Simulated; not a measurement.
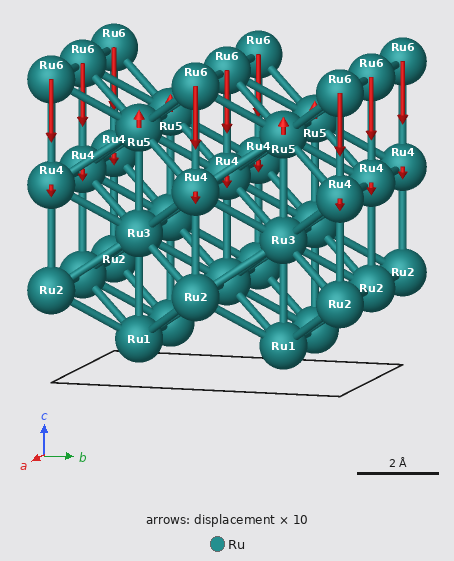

This is a constrained relaxation of a slab of composition Ru (cut from the Fm-3m phase). The starting structure is drawn; red arrows show the displacements, 10 times their true length.

Style: ball-and-stick. Shown: the 2 × 2 repeat of the cell, outlined in the plane, without the vacuum, slightly off an axis.

Case: clean slab, lower half held. The slab is the (1 1 0) face of Ru. 3 atoms are held fixed.

These are results of DFT PBEsol, scalar-relativistic, plane waves, PAW, not measurements.

Input file:
```yaml
crystal:
  lattice:
    - [2.6649775258, 0.0, 0.0]
    - [0.0, 3.7688473604, 0.0]
    - [0.0, 0.0, 23.6624438145]
  atoms:
    - { symbol: Ru, position: [0.5, 0.5, 0.3592190252] }
    - { symbol: Ru, position: [0.0, 0.0, 0.4155314151] }
    - { symbol: Ru, position: [0.5, 0.5, 0.471843805] }
    - { symbol: Ru, position: [0.0, 0.0, 0.528156195] }
    - { symbol: Ru, position: [0.5, 0.5, 0.5844685849] }
    - { symbol: Ru, position: [0.0, 0.0, 0.6407809748] }
basis:
  ecutwfc: 420
kpoints:
  mp_grid: { grid: [11, 8, 1] }
hamiltonian:
  xc: pbesol
scf:
  occupations: { method: gaussian, width: 0.1 }
output:
  forces: true
  eigenvalues: true
relax:
  adjacent_minimum: "off"
  f_tol: 0.03
  max_steps: 70
  constraints: [{ sites: [0, 1, 2] }]
efield:
  axis: 3
  dipole_correction: true
```

**What happened in the run?**

After 4 accepted moves (5 points after the start) the energy has fallen by 0.153 eV per cell of the calculation. The largest force component left free by the constraints goes from 1.6 to 0.021 eV/Å. 1 step only repeated the SCF at the same geometry. Ru6 moves most: 0.16 Å along the normal (−c). The cell doesn't change. Near-neighbour distances that change, for instance: Ru4–Ru6 2.665 → 2.536 Å, Ru5–Ru6 2.665 → 2.568 Å, Ru3–Ru5 2.665 → 2.711 Å, Ru4–Ru5 2.665 → 2.705 Å. The run took about 3 core-minutes on a shared host.
